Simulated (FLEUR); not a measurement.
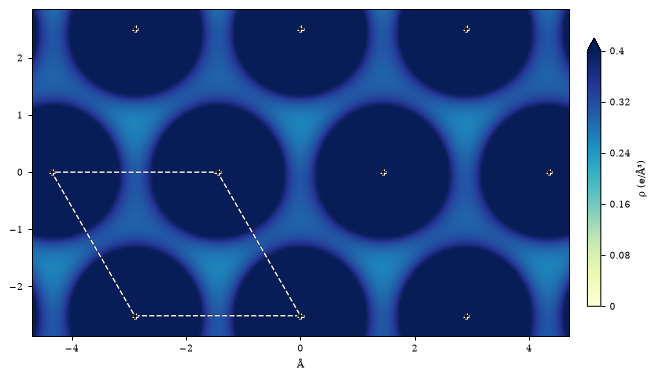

The total electron density on a plane through atoms (crosses mark nuclei in the plane).

Level of theory: Kohn-Sham DFT of a periodic cell, PBEsol, all-electron in FLEUR MaX-R8.1 (later development tree).

Candidates:
A. Ta, a = 2.90 Å, b = 2.90 Å, c = 5.17 Å, α = 90.00°, β = 90.00°, γ = 120.00°. Space group P6₃/mmc; a structure from a database of computed crystals, not necessarily the ambient phase.
B. Cu, a = 2.53 Å, b = 2.53 Å, c = 8.26 Å, α = 90.00°, β = 90.00°, γ = 120.00°. Space group P6₃/mmc; a structure from a database of computed crystals, not necessarily the ambient phase.
C. IrPt, a = 2.78 Å, b = 2.78 Å, c = 13.50 Å, α = 90.00°, β = 90.00°, γ = 120.00°. Space group R-3m; a structure from a database of computed crystals, not necessarily the ambient phase.

Which system is this?

Answer. Candidate A: Ta on the (001) plane of the conventional cell, which holds Ta. Ta–Ta (2.90 Å): ρ is about 0.31 e/Å³ halfway.

Timing: 3 timed runs behind this (PBEsol single point; inputs of 2 to 4 atoms) took 60 s to 8.8 min of wall time each, on one thread of Arm Neoverse V1 or Arm Neoverse V2. Launch command: `inpgen -f crystal.txt -profile fastHighL; fleur_MPI`. The hosts were shared with other jobs.
